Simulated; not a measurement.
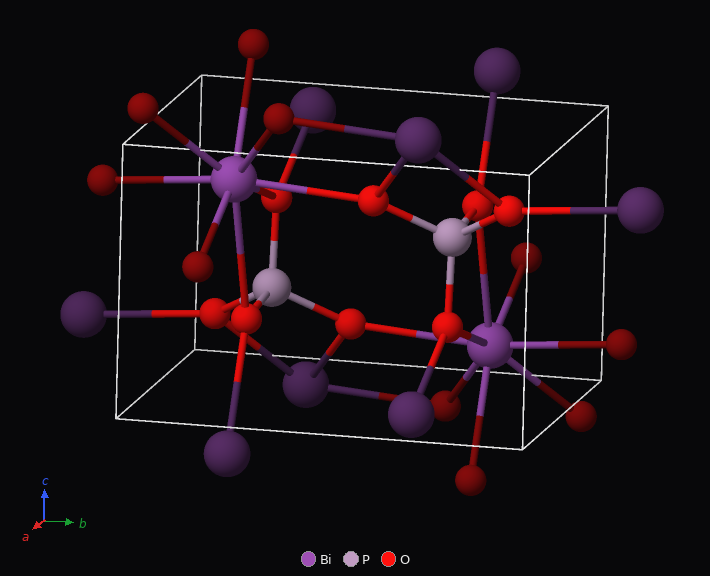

Shown here is a ball-and-stick view of the crystal, taken slightly off an axis. The simulation cell is drawn as a box. Atoms just outside the outline that bond to atoms inside are added, in fainter colours.

Input file:
```yaml
crystal:
  lattice:
    - [4.7406586411, 0.0, 0.0138554592]
    - [0.0, 7.2024897538, 0.0]
    - [-0.4325410356, 0.0, 4.7198872903]
  atoms:
    - { symbol: Bi, position: [0.8675702949, 0.25, 0.866992914] }
    - { symbol: Bi, position: [0.1324297051, 0.75, 0.133007086] }
    - { symbol: P, position: [0.34193334, 0.25, 0.3409229079] }
    - { symbol: P, position: [0.65806666, 0.75, 0.6590770921] }
    - { symbol: O, position: [0.1883907903, 0.4171642682, 0.1877461523] }
    - { symbol: O, position: [0.6915145342, 0.75, 0.3405024919] }
    - { symbol: O, position: [0.8116092097, 0.9171642682, 0.8122538477] }
    - { symbol: O, position: [0.8116092097, 0.5828357318, 0.8122538477] }
    - { symbol: O, position: [0.1883907903, 0.0828357318, 0.1877461523] }
    - { symbol: O, position: [0.3084854658, 0.25, 0.6594975081] }
    - { symbol: O, position: [0.6602852782, 0.25, 0.3063447475] }
    - { symbol: O, position: [0.3397147218, 0.75, 0.6936552525] }
kpoints:
  mp_grid: { grid: [6, 4, 6] }
  band_path:
    path:
      - [0.0, 0.0, 0.0]
      - [0.0, -0.5, 0.0]
      - [0.5, -0.5, 0.0]
      - [0.5, 0.0, 0.0]
      - [0.5, 0.0, -0.5]
      - [0.5, -0.5, -0.5]
      - [0.0, -0.5, -0.5]
      - [0.0, 0.0, -0.5]
      - [-0.5, 0.46875, 0.0]
      - [0.5, -0.3, 0.0]
    npoints: 1
hamiltonian:
  xc: r2scan
scf:
  occupations: { method: fixed }
  n_extra_bands: 7
output:
  forces: true
  stress: true
  eigenvalues: true
```

Run with DFT, r2SCAN, plane waves, PAW and these settings: plane waves to 500 eV, Brillouin-zone sampling on a 6×4×6 mesh, no spin polarisation.

Question: Classify it as metallic or gapped, with the value.

Answer: An insulator at this level, with a gap of 4.36 eV, indirect; the smallest direct gap is 4.64 eV.

Question: Would the cell expand or shrink if it could?

Answer: The computed pressure is 0.0 GPa, close to zero.

The model was built from a structure listed in the Materials Project. Earlier steps of the study may have refined or changed the cell and positions. It went into a calculation with the program.

The r2SCAN single point behind this (12 atoms in its input) needed 6.3 s on one NVIDIA H100 GPU, with 2 threads of AMD EPYC 7R13 (Zen 3). The host was shared with other jobs. The program was a development build.
